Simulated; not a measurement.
## Geometry relaxation, with input and output: Ti$_{16}$O$_{23}$ (part 4 of 4)

The same run, continued: Ti$_{16}$O$_{23}$ (defect cell, 39 atoms in the cell); DFT PBE, scalar-relativistic, plane waves, PAW, spin-polarised; cutoff 420 eV, 3×3×3 k-mesh, Gaussian smearing of 0.05 eV, collinear spins. The structure derives from a Materials Project entry.

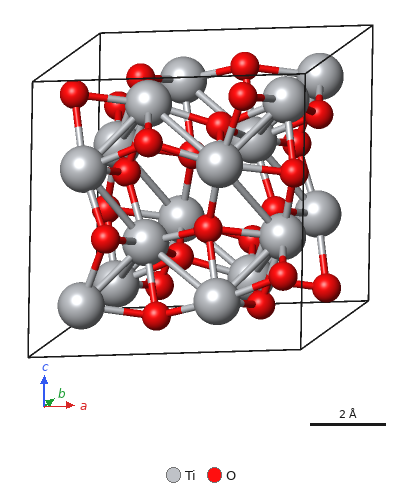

The geometry at step 4 of the log (ball-and-stick view of the cell of the calculation, seen slightly off an axis).

Trajectory as extended XYZ, continued
```
39
Lattice="-5.1068 -2.9484 4.5923 5.1068 -2.9484 4.5923 0.0000 5.8969 4.5923" Properties=species:S:1:pos:R:3:forces:R:3 step=4 energy=-53098.54829
Ti    0.0392    0.0163    4.7406   -0.0164  -0.0194  -0.0230
Ti   -0.0028   -2.9474    9.3645    0.0046  -0.0001  -0.0061
Ti   -2.5527    1.4950    9.3681   -0.0175  -0.0005  -0.0078
Ti    2.5535    1.4761    9.3608   -0.0016   0.0040   0.0047
Ti    0.0390   -0.0077    2.1460   -0.0120   0.0174   0.0210
Ti   -0.0025   -2.9416    6.7076    0.0034  -0.0002   0.0008
Ti   -2.5528    1.4800    6.7107   -0.0036   0.0013   0.0002
Ti    2.5538    1.4616    6.7042   -0.0184   0.0055   0.0036
Ti   -2.5504   -1.4479    4.4216    0.0041   0.0120   0.0005
Ti    2.5557   -1.5325    4.4099   -0.0024  -0.0123  -0.0083
Ti    0.0214    2.9187    4.4177    0.0208  -0.0172  -0.0227
Ti   -0.0061    0.0114    9.0076   -0.0024   0.0054  -0.0151
Ti   -2.5511   -1.4074    7.0696   -0.0019   0.0087   0.0050
Ti    2.5560   -1.4931    7.0573    0.0060  -0.0032  -0.0016
Ti    0.0218    2.9861    7.0620    0.0154   0.0261   0.0177
Ti   -0.0060   -0.0040   11.6563   -0.0013   0.0024   0.0188
O     1.5734   -2.9438    8.0359    0.0034  -0.0072   0.0039
O    -0.9586    1.4884    8.0281    0.0032   0.0092   0.0122
O     4.1476    1.4684    8.0434    0.0082  -0.0142  -0.0089
O    -0.8357    1.3731    3.4508   -0.0169   0.0120   0.0051
O    -0.8265   -1.5687    8.0437   -0.0165  -0.0090  -0.0049
O    -3.3569    2.8760    8.0420   -0.0011  -0.0057  -0.0038
O     1.7623    2.8238    8.0271    0.0003   0.0030  -0.0086
O    -0.8358   -1.3637    3.4353   -0.0154  -0.0187  -0.0017
O    -0.8275   -4.3195    8.0279   -0.0066   0.0048   0.0022
O    -3.3435    0.1328    8.0458   -0.0048  -0.0047   0.0023
O     1.7488    0.0804    8.0292    0.0043   0.0061   0.0044
O    -4.1451   -1.4723    5.7607   -0.0007  -0.0122   0.0030
O     0.9617   -1.4684    5.7172   -0.0061   0.0130   0.0080
O    -1.5885    2.9528    5.7398    0.0129  -0.0046   0.0004
O    -1.6025    0.0049   10.3327    0.0076  -0.0066  -0.0007
O    -1.7680   -2.8354    5.7559   -0.0120  -0.0061  -0.0014
O     3.3269   -2.8693    5.7648    0.0228  -0.0001   0.0029
O     0.8005    1.5625    5.7370    0.0173   0.0238   0.0151
O     0.7875   -1.3801   10.3351   -0.0128  -0.0031  -0.0053
O    -1.7803   -0.0712    5.7145    0.0296  -0.0002  -0.0071
O     3.3379   -0.1045    5.7235   -0.0044   0.0066  -0.0029
O     0.8003    4.3427    5.7417    0.0172  -0.0226  -0.0100
O     0.7868    1.3876   10.3288   -0.0062   0.0066   0.0080
```

The run behind this (39 atoms in its input) needed 5.7 min of wall time on 4 threads of Intel Xeon 6975P-C (Granite Rapids), with a peak memory of 3 GiB. The command was `dft run input.yaml --threads 4 --pin off --max-ram 10240MiB --backend cpu --events-out ev --progress --plain --runs-dir out`. The host was shared, and the program was a development build.
